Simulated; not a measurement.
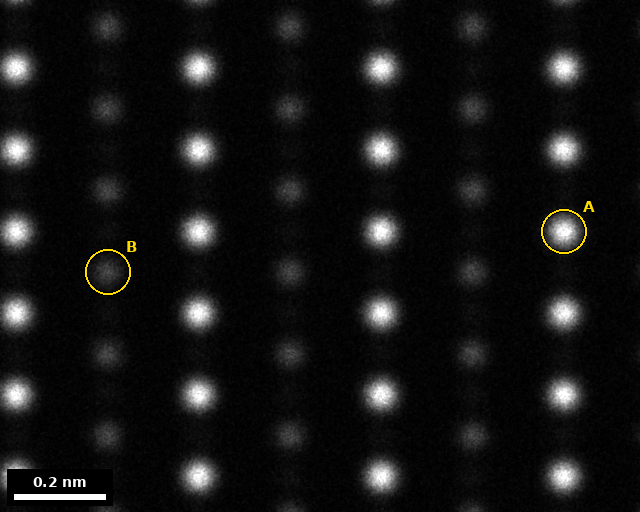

HAADF-like image of BaTiO₃ (Pm-3m, No. 221) along [210]. Simulated incoherent Z contrast: every atom adds Z^1.7 spread by a probe of 0.50 Å full width; channelling and multiple scattering are left out. Shot noise was added. Structure used: the geometry relaxed with the program, DFT, PAW plane waves, r2scan.

```cif
data_structure
_symmetry_space_group_name_H-M 'Pm-3m'
_symmetry_Int_Tables_number 221
_cell_length_a 3.9940
_cell_length_b 3.9940
_cell_length_c 3.9940
_cell_angle_alpha 90.000
_cell_angle_beta 90.000
_cell_angle_gamma 90.000
_cell_volume 63.71
loop_
_atom_site_label
_atom_site_type_symbol
_atom_site_symmetry_multiplicity
_atom_site_Wyckoff_symbol
_atom_site_fract_x
_atom_site_fract_y
_atom_site_fract_z
_atom_site_occupancy
Ba1 Ba 1 b 0.50000 0.50000 0.50000 1
Ti1 Ti 1 a 0.00000 0.00000 0.00000 1
O1 O 3 d 0.50000 0.00000 0.00000 1
```

Name the elements in each circled column.

A: Ba (1 Ba per 8.93 Å along the beam; the brightest kind). B: Ti + O (1 Ti and 1 O per 8.93 Å along the beam; about 25 % of the brightest peak). Brightness is counted from the darkest point of the image.

Time and hardware: the run behind this (10 atoms in its input) took 87 s on 2 threads of Arm Neoverse V1. Command: `dft run input.yaml --threads 2 --pin off --max-ram 4096MiB --backend cpu --events-out ev --progress --plain --runs-dir out`. The host was shared, so the time is rough. The program was a development build.
